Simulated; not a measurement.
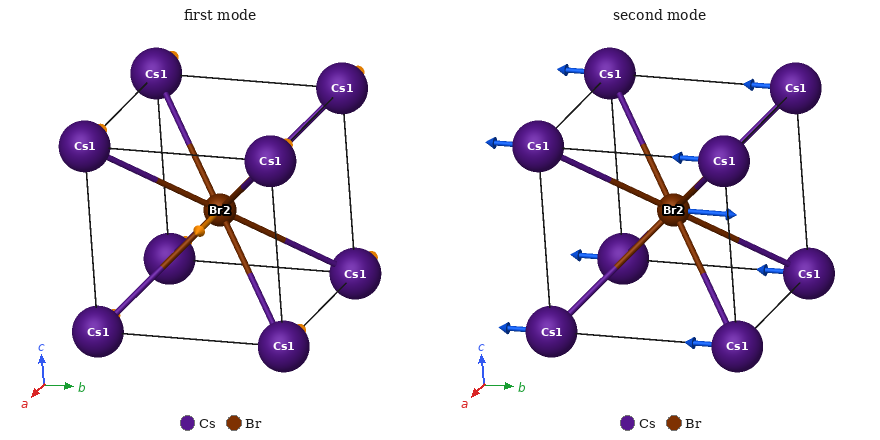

The system is CsBr (Pm-3m, No. 221; 2 atoms in the cell); the picture shows the reference structure; its two panels give the patterns of the first and the second mode as arrows. The energy is mapped over two normal modes frozen in (zone-centre modes of the 2-atom cell of this scan). First axis: amplitude of mode 4 (69 cm⁻¹), largest displacement. Second axis: amplitude of mode 5 (69 cm⁻¹), largest displacement. Nothing is relaxed (the cell and all other modes fixed). The scan uses an 11 × 11 grid; 21 points were computed and 100 follow by symmetry. Points are written as (first, second). All energies are given in eV per cell relative to the lowest grid point. The calculation used DFT PBEsol, scalar-relativistic, plane waves, PAW. Settings: cutoff 420 eV, k-mesh 6×6×6, gaussian smearing 0.05 eV, no spin polarisation.

Its coordinates:

```yaml
crystal:
  lattice:
    - [4.24021, 0.00000, 0.00000]
    - [0.00000, 4.24021, 0.00000]
    - [0.00000, 0.00000, 4.24021]
  atoms:
    - { symbol: Cs, position: [0.00000, 0.00000, 0.00000] }
    - { symbol: Br, position: [0.50000, 0.50000, 0.50000] }
```

The input of one point:

```yaml
crystal:
  lattice:
    - [4.2402089727, 0.0, 0.0]
    - [0.0, 4.2402089727, 0.0]
    - [0.0, 0.0, 4.2402089727]
  atoms:
    - { symbol: Cs, position: [0.0, 0.0, 0.0] }
    - { symbol: Br, position: [0.5, 0.5, 0.5] }
basis:
  ecutwfc: 420
kpoints:
  mp_grid: { grid: [6, 6, 6] }
hamiltonian:
  xc: pbesol
scf:
  occupations: { method: gaussian, width: 0.05 }
output:
  forces: true
  stress: true
  eigenvalues: true
```

Range: amplitude of mode 4 (69 cm⁻¹), largest displacement from −0.516 to 0.516 Å; amplitude of mode 5 (69 cm⁻¹), largest displacement from −0.516 to 0.516 Å.

### Predict the map.

The lowest grid point is at (0.000 Å, 0.000 Å). It is the only kind of minimum in the scanned range. The highest grid point, (−0.516 Å, −0.516 Å), lies 1.31 eV above the lowest. The gap on the k-mesh is 4.5 eV at the lowest point and runs from 4.2 to 4.5 eV over the map.

| second ↓, first → | −0.516 | −0.413 | −0.310 | −0.206 | −0.103 | 0.000 | 0.103 | 0.206 | 0.310 | 0.413 | 0.516 |
| --- | --- | --- | --- | --- | --- | --- | --- | --- | --- | --- | --- |
| 0.516 | 1.31 | 0.96 | 0.68 | 0.48 | 0.36 | 0.32 | 0.36 | 0.48 | 0.68 | 0.96 | 1.31 |
| 0.413 | 0.96 | 0.68 | 0.47 | 0.32 | 0.23 | 0.20 | 0.23 | 0.32 | 0.47 | 0.68 | 0.96 |
| 0.310 | 0.68 | 0.47 | 0.31 | 0.20 | 0.13 | 0.11 | 0.13 | 0.20 | 0.31 | 0.47 | 0.68 |
| 0.206 | 0.48 | 0.32 | 0.20 | 0.12 | 0.07 | 0.05 | 0.07 | 0.12 | 0.20 | 0.32 | 0.48 |
| 0.103 | 0.36 | 0.23 | 0.13 | 0.07 | 0.03 | 0.01 | 0.03 | 0.07 | 0.13 | 0.23 | 0.36 |
| 0.000 | 0.32 | 0.20 | 0.11 | 0.05 | 0.01 | 0.00 | 0.01 | 0.05 | 0.11 | 0.20 | 0.32 |
| −0.103 | 0.36 | 0.23 | 0.13 | 0.07 | 0.03 | 0.01 | 0.03 | 0.07 | 0.13 | 0.23 | 0.36 |
| −0.206 | 0.48 | 0.32 | 0.20 | 0.12 | 0.07 | 0.05 | 0.07 | 0.12 | 0.20 | 0.32 | 0.48 |
| −0.310 | 0.68 | 0.47 | 0.31 | 0.20 | 0.13 | 0.11 | 0.13 | 0.20 | 0.31 | 0.47 | 0.68 |
| −0.413 | 0.96 | 0.68 | 0.47 | 0.32 | 0.23 | 0.20 | 0.23 | 0.32 | 0.47 | 0.68 | 0.96 |
| −0.516 | 1.31 | 0.96 | 0.68 | 0.48 | 0.36 | 0.32 | 0.36 | 0.48 | 0.68 | 0.96 | 1.31 |

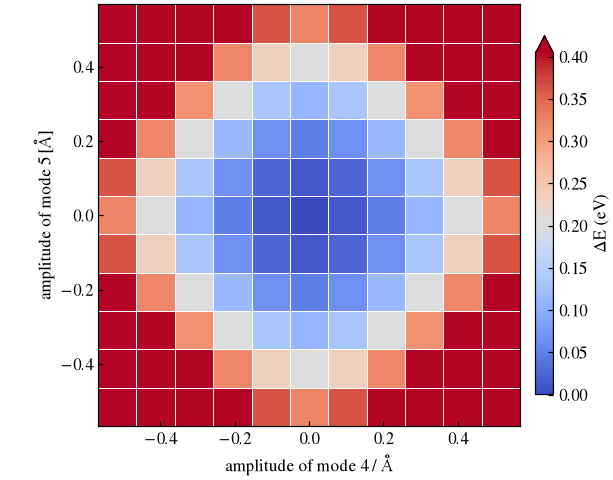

The picture shows one coloured cell a grid point, one colour for all values above the top of the scale.

Each point was launched as `dft run input.yaml --threads 1 --pin off --max-ram 2048MiB --backend cpu --events-out ev --progress --plain --runs-dir out`. Time for the 21 points that were run: 2.1 min on 1 thread of Arm Neoverse V2, with other jobs on the host.
